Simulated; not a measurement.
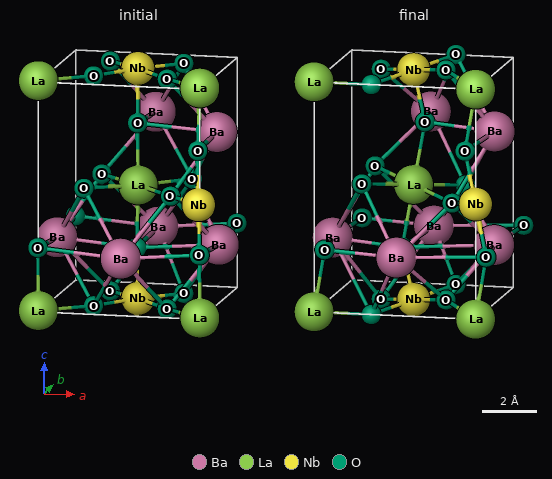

The structure of a crystal of Ba₂LaNbO₆ (set up in P1) before (left) and after (right) a relaxation, at one scale.

Style: ball-and-stick. Shown: the cell of the calculation, slightly off an axis.

These are results of an electronic-structure code, DFT PBE, scalar-relativistic, plane waves, PAW, not measurements. Settings: plane-wave cutoff 420 eV; k-point mesh 2 × 2 × 2; occupations gaussian; smearing width 0.02 eV; mesh shifted by (0.5, 0.5, 0.5); no spin polarisation; atoms relaxed in a fixed cell; force threshold 0.03 eV/Å; at most 25 steps.

### Describe what moved and what it gained.

The largest moves, 0.44 Å, are those of O atoms. By element the largest moves are O 0.44 Å, Ba 0.14 Å, La 0.07 Å, Nb 0.07 Å. The cell stays as it was. Near-neighbour distances that change, for instance: Ba–O 3.021 → 3.489 Å, Ba–O 3.184 → 2.717 Å, Ba–O 3.052 → 3.513 Å, Ba–O 3.115 → 3.547 Å. Among the angles between lasting bonds that change: La–O–Nb 178.9° → 157.7°, La–O–Nb 176.9° → 157.7°, La–O–Nb 177.6° → 159.8°. The space group (tolerance 0.01 Å) goes from P1 (No. 1) to P2_1/c (No. 14). The energy falls by 0.816 eV per cell of the calculation in 8 accepted moves (12 points after the start). The largest force component goes from 1.9 to 0.0039 eV/Å. The line search rejected the trial steps at points 1, 9, 11 of the run, counted from 0. 1 step only repeated the SCF at the same geometry. The forces were under the threshold at step 8 (counted from 0), but the run went on from there. The run took 72 s on 8 threads of Intel(R) Xeon(R) Processor @ 2.50GHz (Skylake/Cascade Lake), with other jobs on the host, peak memory 1.1 GiB.
